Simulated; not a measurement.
Input of the run:

```
crystal:
  lattice:
    - [2.5196845177, 0.0, 0.0]
    - [0.0, 3.5633720178, 0.0]
    - [0.0, 0.0, 25.0787380707]
  atoms:
    - { symbol: Cu, position: [0.5, 0.5, 0.2990581097] }
    - { symbol: Cu, position: [0.0, 0.0, 0.3492935822] }
    - { symbol: Cu, position: [0.5, 0.5, 0.3995290548] }
    - { symbol: Cu, position: [0.0, 0.0, 0.4497645274] }
    - { symbol: Cu, position: [0.5, 0.5, 0.5] }
    - { symbol: Cu, position: [0.0, 0.0, 0.5502354726] }
    - { symbol: Cu, position: [0.5, 0.5, 0.6004709452] }
    - { symbol: Cu, position: [0.0, 0.0, 0.6507064178] }
    - { symbol: Cu, position: [0.5, 0.5, 0.7009418903] }
basis:
  ecutwfc: 420
kpoints:
  mp_grid: { grid: [14, 10, 1] }
hamiltonian:
  xc: pbesol
scf:
  occupations: { method: gaussian, width: 0.1 }
output:
  forces: true
  eigenvalues: true
  write_density: true
  write_potential: true
  elf: true
  volumetric_format: npy
relax:
  adjacent_minimum: "off"
  f_tol: 0.02
  max_steps: 60
efield:
  axis: 3
  dipole_correction: true
  ramp_width: 0.04
```

Run as:
```bash
dft run input.yaml --threads 1 --pin off --max-ram 2560MiB --backend cpu --events-out ev --progress --plain --runs-dir out
```

What does the potential across the slab give for the work function?

The work function is 4.48 eV, the same on both faces. The two vacuum levels agree, so the slab has no net dipole along its normal. The outermost atoms are 9.9 Å apart, which leaves 15.2 Å of vacuum in a cell 25.1 Å high.

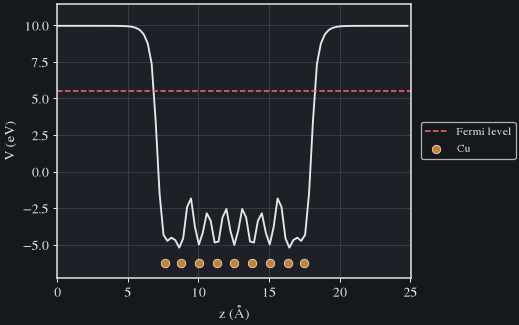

Plane-averaged electrostatic potential energy of an electron across the slab; circles at the bottom mark the heights of the atoms (positions after relaxation).

The PBEsol relaxation behind this (9 atoms in its input) took 14 min of wall time on one thread of Intel Xeon at 2.7 GHz, with a peak memory of 1 GiB. The host was shared, so the time is rough. The program was a development build.
